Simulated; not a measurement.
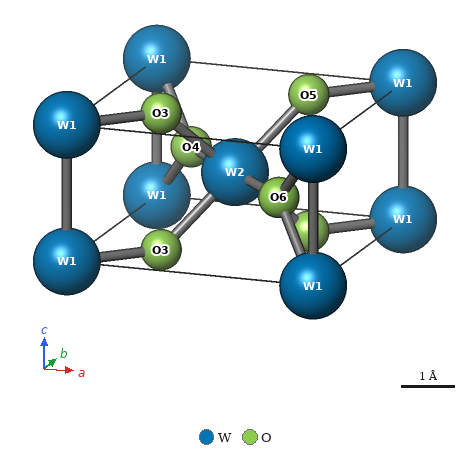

The input geometry (ball-and-stick view of the cell of the calculation, seen slightly off an axis; atoms are numbered from 1 in the order of the input).

WO2: geometry relaxation

System: WO2 (P4₂/mnm, 6 atoms in the cell).
Method: DFT PBEsol, scalar-relativistic, plane waves, PAW, PAW set soft_1, no spin polarisation.

The structure derives from an entry of the Crystallography Open Database. Figures and captions count atoms from 1; the log counts them from 0 in places.

**Log**
```
Warning: [file] the record states the generating functional pbe (its physics header spells it `PBE`), which answers neither for hamiltonian.xc's functional nor for the pbesol family's — results may be inconsistent (PPs are generated against a specific XC)
Warning: [file] the record states the generating functional pbe (its physics header spells it `PBE`), which answers neither for hamiltonian.xc's functional nor for the pbesol family's — results may be inconsistent (PPs are generated against a specific XC)
Engine: dft, aarch64-unknown-linux-gnu
Pseudopotentials: kind: paw
Pseudopotential: W, paw, valence charge 14, recommended cutoff 420 eV (normal), [file]
Pseudopotential: O, paw, valence charge 6, recommended cutoff 420 eV (normal), [file]
Functional definition: PBEsol
  exchange = pbesol_x
  correlation = pbesol_c
Crystal: 6 atoms, lattice volume = 65.694 Å³
Basis set: ecut = 520 eV, 1757 PW (Γ), exchange–correlation on 80×80×40 points (8 copies of the dense FFT grid, shifted against one another)
Bands: 32, of which v1, the nominal top of the filled ones, is band 26 counted from 1 (25 counted from 0)
Symmetry: 16 space group operations
Space group: P42/mnm (ITA 136), of the structure as read, at distance tolerance 4.0e-5 Å
k-points: 120 of 896
Non-local potential: W, projectors of the file, l = 0: 3, l = 1: 2, l = 2: 2, l = 3: 1
Non-local potential: O, projectors of the file, l = 0: 2, l = 1: 2, l = 2: 1
PAW form: soft (Blöchl's): semilocal exchange-correlation on the pseudo side does not see the compensation charge
PAW frozen core: W, regenerated for the run's functional, and the local potential with it (the file was generated under x = pbe(κ = 0.804, μ = 0.2195149727645171), c = pbe(β = 0.06672455060314922))
PAW frozen core: O, regenerated for the run's functional, and the local potential with it (the file was generated under x = pbe(κ = 0.804, μ = 0.2195149727645171), c = pbe(β = 0.06672455060314922))
PAW one-centre angular grid: W, 590 points (default); XC on 64 Gauss nodes
PAW one-centre angular grid: O, 110 points (default); XC on 64 Gauss nodes
Initial density: superposition of atomic densities (chi_scale 0.1, normalization cell, long waves kept (reshape's long-wave potential 0.00 eV rms))
Initial wavefunctions: pseudopotential atomic-orbital guess
Functional: x = pbesol(κ = 0.804, μ = 0.12345679012345678), c = pbesol(β = 0.046)
SCF iter   1: F=—  HF=-22760.695083 eV  |F-HF|=—  |Δ(HF+E_count)|=         —  Δρ=7.56e-2  dr2=3.23e0  ethr=3.10e-3  ⟨swp⟩=5.7  Hψ=16199  notcnv=0
preconditioner: auto → Kerker (q_TF=auto, 2.624 Å⁻¹)  [metal: Δε(μ)=0.040 eV  Ē_g=11.741 eV  σ=0.100 eV  W_gap=0.22  n_scr=14 (ndim 8)  ℏωp=27.5 eV  f_vac=0.000  D(μ)=1.61/eV (n_scr^D=8)]
SCF iter   2: F=—  HF=-22760.228492 eV  |F-HF|=—  |Δ(HF+E_count)|=   4.67e-1  Δρ=3.73e-2  dr2=7.80e-1  ethr=3.10e-3  ⟨swp⟩=2.7  Hψ=6707  notcnv=0  defer=181
SCF iter   3: F=—  HF=-22760.087088 eV  |F-HF|=—  |Δ(HF+E_count)|=   1.41e-1  Δρ=9.14e-3  dr2=6.51e-2  ethr=1.50e-3  ⟨swp⟩=2.0  Hψ=5887  notcnv=0  defer=181
SCF iter   4: F=—  HF=-22760.084100 eV  |F-HF|=—  |Δ(HF+E_count)|=   2.99e-3  Δρ=2.70e-3  dr2=9.41e-3  ethr=1.25e-4  ⟨swp⟩=2.1  Hψ=6370  notcnv=0  defer=178
SCF iter   5: F=—  HF=-22760.085940 eV  |F-HF|=—  |Δ(HF+E_count)|=   1.84e-3  Δρ=6.61e-4  dr2=2.38e-4  ethr=1.81e-5  ⟨swp⟩=2.0  Hψ=5271  notcnv=0  defer=178
SCF iter   6: F=—  HF=-22760.086117 eV  |F-HF|=—  |Δ(HF+E_count)|=   1.77e-4  Δρ=1.33e-4  dr2=1.11e-5  ethr=4.57e-7  ⟨swp⟩=2.0  Hψ=5630  notcnv=0  defer=178
SCF iter   7: F=—  HF=-22760.086087 eV  |F-HF|=—  |Δ(HF+E_count)|=   3.08e-5  Δρ=2.57e-5  dr2=4.26e-7  ethr=2.13e-8  ⟨swp⟩=2.1  Hψ=5372  notcnv=0  defer=178
SCF iter   8: F=-22760.086087 eV  HF=-22760.086087 eV  |F-HF|=2.03e-9  |Δ(HF+E_count)|=   1.88e-7  Δρ=4.21e-6  dr2=6.95e-9  ethr=1.92e-10  ⟨swp⟩=9.5  Hψ=16166  notcnv=0
SCF 1 converged in 8 iterations: F = -22760.086087 eV  dr2 = 6.95e-9
  greatest PAW one-centre occupation: 0.999 electrons in one spin orbital (limit 2), on the W atom at site 1 (counted from 0), in its partial waves of l = 0
relax step   1: F+E_penalty+E_count = -22760.08608678 eV  Δ(F+E_penalty+E_count) = +0.000e0 eV  max|allowed force component| = 2.898e-2 eV/Å  Δτ_max = 0.0000 Å  P = -0.485 GPa  Ω = 65.694 Å³  (8 SCF iters, dr2 threshold 1.00e-7 eV, accepted)
Crystal: 6 atoms, lattice volume = 65.526 Å³
Basis set: ecut = 520 eV, 1773 PW (Γ), exchange–correlation on 80×80×40 points (8 copies of the dense FFT grid, shifted against one another)
Initial density: handed on by an earlier stage of this run
Initial wavefunctions: those handed on with the density
iter 1 solved again at ethr=7.96e-7 eV; its pass at ethr=3.10e-3 eV (dr2=4.14e-4 eV) is discarded
SCF iter   1: F=—  HF=-22760.087028 eV  |F-HF|=—  |Δ(HF+E_count)|=         —  Δρ=1.18e-3  dr2=7.17e-4  ethr=7.96e-7  ⟨swp⟩=3.0  Hψ=22404  notcnv=0
eigensolver tolerance schedule calibrated: the retry pair's looser diagonalisation under-reported the residual by θ = 0.42 (0.12/decade); ethr = c·dr2/N_el runs at the constant in force after the calibration composes with the one it found (an armed cap, an earlier calibration), c = 7.2e-2
preconditioner: auto → LDOS  [metal: Δε(μ)=0.005 eV  Ē_g=11.385 eV  σ=0.100 eV  W_gap=0.03  n_scr=14 (ndim 8)  ℏωp=27.5 eV  f_vac=0.048  D(μ)=1.18/eV (n_scr^D=8)  β→1.0]
SCF iter   2: F=—  HF=-22760.086870 eV  |F-HF|=—  |Δ(HF+E_count)|=   1.58e-4  Δρ=7.98e-4  dr2=3.27e-4  ethr=7.96e-7  ⟨swp⟩=2.0  Hψ=6963  notcnv=0
SCF iter   3: F=—  HF=-22760.086745 eV  |F-HF|=—  |Δ(HF+E_count)|=   1.26e-4  Δρ=2.04e-4  dr2=1.93e-5  ethr=4.53e-7  ⟨swp⟩=2.0  Hψ=6276  notcnv=0
SCF iter   4: F=-22760.086741 eV  HF=-22760.086741 eV  |F-HF|=2.56e-8  |Δ(HF+E_count)|=   4.01e-6  Δρ=2.60e-5  dr2=1.71e-7  ethr=8.31e-10  ⟨swp⟩=3.9  Hψ=17022  notcnv=0
SCF 2 converged in 4 iterations: F = -22760.086741 eV  dr2 = 1.71e-7
relax step   2: F+E_penalty+E_count = -22760.08674085 eV  Δ(F+E_penalty+E_count) = -6.541e-4 eV  max|allowed force component| = 1.827e-2 eV/Å  Δτ_max = 0.0018 Å  P = +0.188 GPa  Ω = 65.526 Å³  energy of the carried Pulay correction = +1.917e-5 eV  (4 SCF iters, dr2 threshold 6.00e-7 eV, accepted)
Crystal: 6 atoms, lattice volume = 65.578 Å³
iter 1 solved again at ethr=1.37e-7 eV; its pass at ethr=3.10e-3 eV (dr2=7.14e-5 eV) is discarded
SCF iter   1: F=—  HF=-22760.087286 eV  |F-HF|=—  |Δ(HF+E_count)|=         —  Δρ=4.95e-4  dr2=1.16e-4  ethr=1.37e-7  ⟨swp⟩=3.0  Hψ=21970  notcnv=0
preconditioner: auto → LDOS  [metal: Δε(μ)=0.006 eV  Ē_g=11.382 eV  σ=0.100 eV  W_gap=0.03  n_scr=14 (ndim 8)  ℏωp=27.5 eV  f_vac=0.048  D(μ)=1.20/eV (n_scr^D=8)  β→1.0]
SCF iter   2: F=—  HF=-22760.087228 eV  |F-HF|=—  |Δ(HF+E_count)|=   5.75e-5  Δρ=2.90e-4  dr2=4.33e-5  ethr=1.37e-7  ⟨swp⟩=2.0  Hψ=6963  notcnv=0
SCF iter   3: F=—  HF=-22760.087214 eV  |F-HF|=—  |Δ(HF+E_count)|=   1.43e-5  Δρ=7.91e-5  dr2=2.94e-6  ethr=8.32e-8  ⟨swp⟩=2.7  Hψ=6870  notcnv=0
SCF iter   4: F=-22760.087213 eV  HF=-22760.087213 eV  |F-HF|=6.26e-10  |Δ(HF+E_count)|=   6.59e-7  Δρ=1.05e-5  dr2=2.82e-8  ethr=1.15e-9  ⟨swp⟩=5.8  Hψ=15531  notcnv=0
SCF 3 converged in 4 iterations: F = -22760.087213 eV  dr2 = 2.82e-8
relax step   3: F+E_penalty+E_count = -22760.08721343 eV  Δ(F+E_penalty+E_count) = -4.726e-4 eV  max|allowed force component| = 6.589e-3 eV/Å  Δτ_max = 0.0015 Å  P = +0.009 GPa  Ω = 65.578 Å³  energy of the carried Pulay correction = +1.320e-5 eV  (4 SCF iters, dr2 threshold 6.00e-7 eV, accepted)
Crystal: 6 atoms, lattice volume = 65.582 Å³
iter 1 solved again at ethr=1.58e-9 eV; its pass at ethr=3.10e-3 eV (dr2=8.20e-7 eV) is discarded
SCF iter   1: F=—  HF=-22760.087250 eV  |F-HF|=—  |Δ(HF+E_count)|=         —  Δρ=4.27e-5  dr2=8.68e-7  ethr=1.58e-9  ⟨swp⟩=2.6  Hψ=19641  notcnv=0
preconditioner: auto → LDOS  [metal: Δε(μ)=0.007 eV  Ē_g=11.382 eV  σ=0.100 eV  W_gap=0.04  n_scr=14 (ndim 8)  ℏωp=27.5 eV  f_vac=0.048  D(μ)=1.20/eV (n_scr^D=8)  β→1.0]
SCF iter   2: F=—  HF=-22760.087219 eV  |F-HF|=—  |Δ(HF+E_count)|=   3.10e-5  Δρ=1.81e-5  dr2=1.72e-7  ethr=1.58e-9  ⟨swp⟩=2.0  Hψ=6729  notcnv=0
SCF iter   3: F=—  HF=-22760.087219 eV  |F-HF|=—  |Δ(HF+E_count)|=   8.40e-8  Δρ=2.52e-6  dr2=2.86e-9  ethr=3.31e-10  ⟨swp⟩=2.0  Hψ=5955  notcnv=0
SCF iter   4: F=-22760.087219 eV  HF=-22760.087219 eV  |F-HF|=8.08e-10  |Δ(HF+E_count)|=  6.18e-11  Δρ=1.41e-6  dr2=9.23e-10  ethr=5.22e-12  ⟨swp⟩=4.0  Hψ=12696  notcnv=0
SCF 4 converged in 4 iterations: F = -22760.087219 eV  dr2 = 9.23e-10
relax step   4: F+E_penalty+E_count = -22760.08721864 eV  Δ(F+E_penalty+E_count) = -5.207e-6 eV  max|allowed force component| = 1.606e-3 eV/Å  Δτ_max = 0.0002 Å  P = -0.002 GPa  Ω = 65.582 Å³  energy of the carried Pulay correction = +1.280e-5 eV  (4 SCF iters, dr2 threshold 2.71e-9 eV, accepted)
Initial wavefunctions: pseudopotential atomic-orbital guess (no wavefunctions were taken with the density)
iter 1 solved again at ethr=8.83e-9 eV; its pass at ethr=3.10e-3 eV (dr2=4.59e-6 eV) is discarded
SCF iter   1: F=—  HF=-22760.087236 eV  |F-HF|=—  |Δ(HF+E_count)|=         —  Δρ=3.64e-6  dr2=1.75e-9  ethr=8.83e-9  ⟨swp⟩=4.0  Hψ=28263  notcnv=0
SCF iter   2: F=—  HF=-22760.087205 eV  |F-HF|=—  |Δ(HF+E_count)|=   3.07e-5  Δρ=2.40e-6  dr2=2.02e-9  ethr=3.37e-12  ⟨swp⟩=3.0  Hψ=8381  notcnv=0
SCF iter   3: F=—  HF=-22760.087205 eV  |F-HF|=—  |Δ(HF+E_count)|=  4.04e-10  Δρ=5.26e-7  dr2=9.30e-11  ethr=3.37e-12  ⟨swp⟩=2.0  Hψ=5916  notcnv=0
SCF iter   4: F=-22760.087205 eV  HF=-22760.087205 eV  |F-HF|=7.28e-12  |Δ(HF+E_count)|=  3.64e-12  Δρ=9.92e-8  dr2=1.58e-12  ethr=1.00e-12  ⟨swp⟩=4.3  Hψ=13035  notcnv=0
SCF 5 converged in 4 iterations: F = -22760.087205 eV  dr2 = 1.58e-12
relax step   5: F+E_penalty+E_count = -22760.08720512 eV  Δ(F+E_penalty+E_count) = +1.352e-5 eV  max|allowed force component| = 1.602e-3 eV/Å  Δτ_max = 0.0000 Å  P = -0.002 GPa  Ω = 65.582 Å³  stress off target by 1.33e-2 GPa  SCF on the basis re-selected at this cell (its energy is not comparable with the rows above)  (4 SCF iters)
```

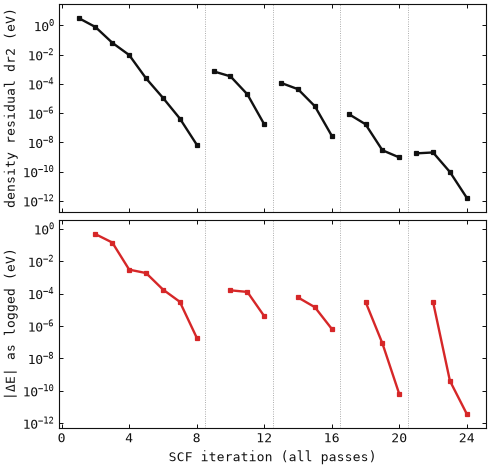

Convergence of the self-consistent field: density residual dr2 and size of the energy change against the SCF iteration. The dotted lines part the SCF passes of the relaxation: geometry steps, rejected trials and re-solves on a re-selected basis. The 5 passes take 4 to 8 iterations each, 24 in all.

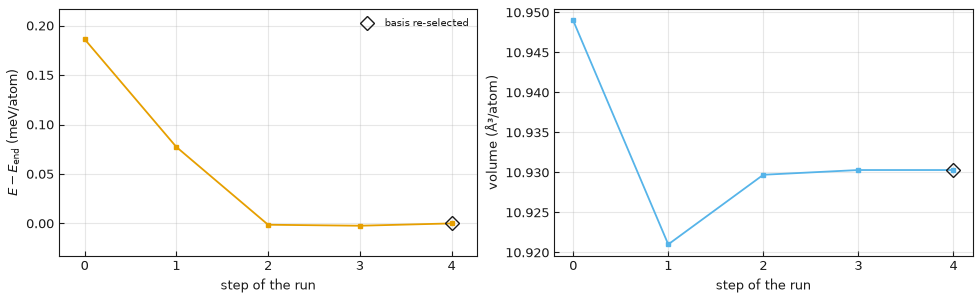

Progress of the relaxation, step by step (the first geometry is step 0 here and step 1 in the log). The atoms keep their places relative to the cell (all moves are under 0.005 Å). Over 3 geometry steps the energy falls by 0.2 meV per atom. The largest force component goes from 0.029 to 0.0016 eV/Å. The pressure goes from −0.48 to 0.00 GPa. A last SCF at the same geometry on a re-selected plane-wave basis shifts the energy by +0.0 meV per atom.

```
basis re-selected at this cell: Δ(F+E_penalty+E_count) = +1.352e-5 eV, ΔP = +0.000 GPa vs the last step (what re-selecting the basis moved, of the pressure what is left beyond the Pulay correction that the steps carried, after the strain that the cell walked since its last selection, with what the two solves' SCF thresholds leave and, on support functions, any second-order correction that the steps lacked; it is no measure of the basis error at this ecutwfc). This SCF's stress stands 1.33e-2 GPa from its target on what of the cell is left free (relax.cell.stress_tol is 5.00e-2 GPa) and its largest allowed force component is 1.60e-3 eV/Å (relax.f_tol is 5.00e-3 eV/Å): within both
SCF converged after 4 iterations
Free energy (F): -22760.087205 eV
Harris-Foulkes:  -22760.087205 eV  (|F-HF|=7.28e-12)
Internal energy: -22760.081228 eV  (E = F + TS)
E sigma→0 (E₀):  -22760.084217 eV
Entropy (-TS):   -0.005977 eV (-0.996 meV/atom)
Fermi energy:    14.383616 eV
--- Per-component energies (eV) ---
  E_band       = -342.939439
  E_kinetic    = 1514.925808
  E_local      = -2981.612325  (includes V_loc(G=0)·N_el)
  E_nonlocal   = 166.876200
  E_hartree    = 1139.806831
  E_xc         = -811.647071
  E_vxc        = -821.353243  (∫ρ·V_xc dr)
  E_paw        = -17530.357532  (= ΣΔE_a)
  E_vpaw       = -501.390478  (= ΣTr[D̂ρ^β])
  E_aug_tail   = 0.000950  (compensation charges beyond the density's cutoff)
  E_ewald      = -4258.658957
  E_core_change = 0.584867  (= ΣΔE_core)
  E_smearing   = -0.005977  (= −TS)
  E_closure    = 0.000000  (closes the sum)
  Σ components = -22760.087205   (vs F -22760.087205, Δ=0.00e0)
--- Forces (eV/Å), atoms counted from 1 ---
  atom   1  W     -0.00000000    -0.00000000     0.00000000
  atom   2  W      0.00000000     0.00000000     0.00000000
  atom   3  O      0.00160197     0.00160197     0.00000000
  atom   4  O     -0.00160197     0.00160197     0.00000000
  atom   5  O     -0.00160197    -0.00160197     0.00000000
  atom   6  O      0.00160197    -0.00160197     0.00000000
  max |Σ_I F_I| component: 8.67e-19 eV/Å
--- Stress (GPa, compression-positive) ---
        0.004107       0.000000       0.000000
        0.000000       0.004107       0.000000
        0.000000       0.000000      -0.013307
  P = ⅓ Tr σ = -0.0017 GPa (-0.017 kbar)
--- Band table (eV; the first three rows and the last of 120) ---
  k-point 0: bands = ["-61.0110", "-61.0079", "-25.4747", "-25.4747", "-25.3118", "-25.3118", "-24.6520", "-24.6310", "-6.9953", "-5.9724", "-4.9697", "-4.9697", "4.4892", "4.9902", "5.8010", "8.5405", "8.5405", "8.6771", "8.6771", "10.4845", "10.5039", "10.5039", "11.1623", "11.2047", "11.3892", "11.4668", "13.8710", "15.7723", "15.7723", "17.9757", "18.1008", "18.1250"]
  k-point 1: bands = ["-61.0068", "-61.0037", "-25.4662", "-25.4662", "-25.3031", "-25.3031", "-24.7170", "-24.6969", "-6.9229", "-5.9217", "-4.9902", "-4.9902", "4.6357", "5.1000", "5.8769", "8.0014", "8.0014", "9.1320", "9.1320", "10.0248", "10.4323", "10.4323", "10.7353", "11.3897", "11.6025", "11.8066", "13.8550", "15.6114", "15.6114", "18.0371", "18.1197", "18.3970"]
  k-point 2: bands = ["-60.9950", "-60.9921", "-25.4429", "-25.4429", "-25.2786", "-25.2786", "-24.8961", "-24.8786", "-6.7179", "-5.7815", "-5.0498", "-5.0498", "5.0397", "5.3956", "6.1023", "7.4214", "7.4214", "9.2163", "9.4898", "9.4898", "9.9618", "10.1776", "10.1776", "11.3641", "12.3270", "12.4613", "13.8301", "15.3050", "15.3050", "17.8460", "18.4692", "19.0854"]
  k-point 119: bands = ["-60.9246", "-60.9246", "-25.8637", "-25.8637", "-25.3141", "-25.3141", "-25.1222", "-25.1222", "-5.5054", "-5.5054", "-5.1359", "-5.1359", "6.2052", "6.2052", "6.3470", "6.3470", "7.2381", "7.2381", "7.2876", "7.2876", "9.7670", "9.7670", "10.6110", "10.6110", "14.1607", "14.1607", "14.9514", "14.9514", "18.6161", "18.6161", "20.1583", "20.1583"]
--- Relaxed structure (4 steps of the walk, 4 accepted, 1 SCFs on fresh bases) ---
  F+E_penalty+E_count = -22760.08720512 eV   max|allowed force component| = 1.602e-3 eV/Å   (the final SCF, on the basis selected at the relaxed cell)
  cell:  # Å, volume = 65.5818 Å³
    - [4.95642991862198, -7.38736701284217e-36, 0.0]
    - [-7.38736701284217e-36, 4.95642991862198, 0.0]
    - [0.0, 0.0, 2.669596223484125]
  atoms:
    - { symbol: W, position: [8.209195066081861e-21, -9.121327851202186e-22, 0.0] }
    - { symbol: W, position: [0.5, 0.5, 0.5] }
    - { symbol: O, position: [0.2802981232170096, 0.2802981232170096, 0.0] }
    - { symbol: O, position: [0.21970187678299044, 0.7802981232170095, 0.5] }
    - { symbol: O, position: [0.7197018767829906, 0.7197018767829906, 0.0] }
    - { symbol: O, position: [0.7802981232170095, 0.21970187678299044, 0.5] }
```

**Trajectory as extended XYZ (Å, eV, eV/Å), 5 frames, from step=1 to step=5**
```
6
Lattice="4.9527 0.0000 0.0000 0.0000 4.9527 0.0000 0.0000 0.0000 2.6782" Properties=species:S:1:pos:R:3:forces:R:3 step=1 energy=-22760.08609 pressure_GPa=-0.48
W     0.0000    0.0000    0.0000    0.0000   0.0000   0.0000
W     2.4763    2.4763    1.3391    0.0000   0.0000   0.0000
O     1.3883    1.3883    0.0000    0.0290   0.0290   0.0000
O     1.0880    3.8647    1.3391   -0.0290   0.0290   0.0000
O     3.5644    3.5644    0.0000   -0.0290  -0.0290   0.0000
O     3.8647    1.0880    1.3391    0.0290  -0.0290   0.0000
6
Lattice="4.9595 0.0000 0.0000 0.0000 4.9595 0.0000 0.0000 0.0000 2.6640" Properties=species:S:1:pos:R:3:forces:R:3 step=2 energy=-22760.08674 pressure_GPa=0.19
W     0.0000    0.0000    0.0000    0.0000   0.0000   0.0000
W     2.4798    2.4798    1.3320    0.0000   0.0000   0.0000
O     1.3890    1.3890    0.0000    0.0183   0.0183   0.0000
O     1.0908    3.8687    1.3320   -0.0183   0.0183   0.0000
O     3.5706    3.5706    0.0000   -0.0183  -0.0183   0.0000
O     3.8687    1.0908    1.3320    0.0183  -0.0183   0.0000
6
Lattice="4.9563 0.0000 0.0000 0.0000 4.9563 0.0000 0.0000 0.0000 2.6696" Properties=species:S:1:pos:R:3:forces:R:3 step=3 energy=-22760.08721 pressure_GPa=0.01
W     0.0000    0.0000    0.0000    0.0000   0.0000   0.0000
W     2.4781    2.4781    1.3348    0.0000   0.0000   0.0000
O     1.3891    1.3891    0.0000    0.0066   0.0066   0.0000
O     1.0891    3.8672    1.3348   -0.0066   0.0066   0.0000
O     3.5672    3.5672    0.0000   -0.0066  -0.0066   0.0000
O     3.8672    1.0891    1.3348    0.0066  -0.0066   0.0000
6
Lattice="4.9564 0.0000 0.0000 0.0000 4.9564 0.0000 0.0000 0.0000 2.6696" Properties=species:S:1:pos:R:3:forces:R:3 step=4 energy=-22760.08722 pressure_GPa=-0.00
W     0.0000    0.0000    0.0000    0.0000   0.0000   0.0000
W     2.4782    2.4782    1.3348    0.0000   0.0000   0.0000
O     1.3893    1.3893    0.0000    0.0016   0.0016   0.0000
O     1.0889    3.8675    1.3348   -0.0016   0.0016   0.0000
O     3.5672    3.5672    0.0000   -0.0016  -0.0016   0.0000
O     3.8675    1.0889    1.3348    0.0016  -0.0016   0.0000
6
Lattice="4.9564 0.0000 0.0000 0.0000 4.9564 0.0000 0.0000 0.0000 2.6696" Properties=species:S:1:pos:R:3:forces:R:3 step=5 energy=-22760.08720 pressure_GPa=-0.00
W     0.0000    0.0000    0.0000    0.0000   0.0000   0.0000
W     2.4782    2.4782    1.3348    0.0000   0.0000   0.0000
O     1.3893    1.3893    0.0000    0.0016   0.0016   0.0000
O     1.0889    3.8675    1.3348   -0.0016   0.0016   0.0000
O     3.5672    3.5672    0.0000   -0.0016  -0.0016   0.0000
O     3.8675    1.0889    1.3348    0.0016  -0.0016   0.0000
```

The run was set up as follows.

**The input**
```yaml
crystal:
  lattice:
    - [4.9526879482, 0.0, 0.0]
    - [0.0, 4.9526879482, 0.0]
    - [0.0, 0.0, 2.6782028014]
  atoms:
    - { symbol: W, position: [0.0, 0.0, 0.0] }
    - { symbol: W, position: [0.5, 0.5, 0.5] }
    - { symbol: O, position: [0.2803192977, 0.2803192977, 0.0] }
    - { symbol: O, position: [0.2196807023, 0.7803192977, 0.5] }
    - { symbol: O, position: [0.7196807023, 0.7196807023, 0.0] }
    - { symbol: O, position: [0.7803192977, 0.2196807023, 0.5] }
basis:
  ecutwfc: 520.0
kpoints:
  mp_grid: { grid: [8, 8, 14] }
hamiltonian:
  xc: pbesol
  pseudopotentials: { kind: paw, paw: { folder: soft_1 } }
scf:
  occupations: { method: gaussian, width: 0.1 }
output:
  forces: true
  stress: true
  eigenvalues: true
relax:
  adjacent_minimum: "off"
  f_tol: 0.005
  max_steps: 80
  cell: { stress_tol: 0.05 }
```

Run as:
```bash
dft run input.yaml --threads 4 --pin off --max-ram 8192MiB --backend cpu --events-out ev --progress --plain --runs-dir out
```

**Key numbers**

| quantity | value |
| --- | --- |
| outcome | converged |
| space group (tolerance 0.01 Å) | P4₂/mnm (136) |
| electrons treated | 52 |
| free energy | −22760.0872 eV |
| Fermi energy | 14.384 eV |
| gap on the k-point mesh | none (metallic) |
| pressure | 0.00 GPa |
| final volume | 65.58 Å³ |
| largest force (length of the vector) at the end | 0.002 eV/Å |
| final cell | a = 4.956 Å, b = 4.956 Å, c = 2.670 Å, α = 90.00°, β = 90.00°, γ = 90.00° |
| hardware | 4 threads of Arm Neoverse N1, 98 GiB of memory available, shared host |
| wall time | 45 s (CPU time 2.8 min) |
| peak memory | 0.57 GiB |

**Notes**

The program warns: the PAW datasets were made with another functional. Spin–orbit coupling is left out, which matters for W.
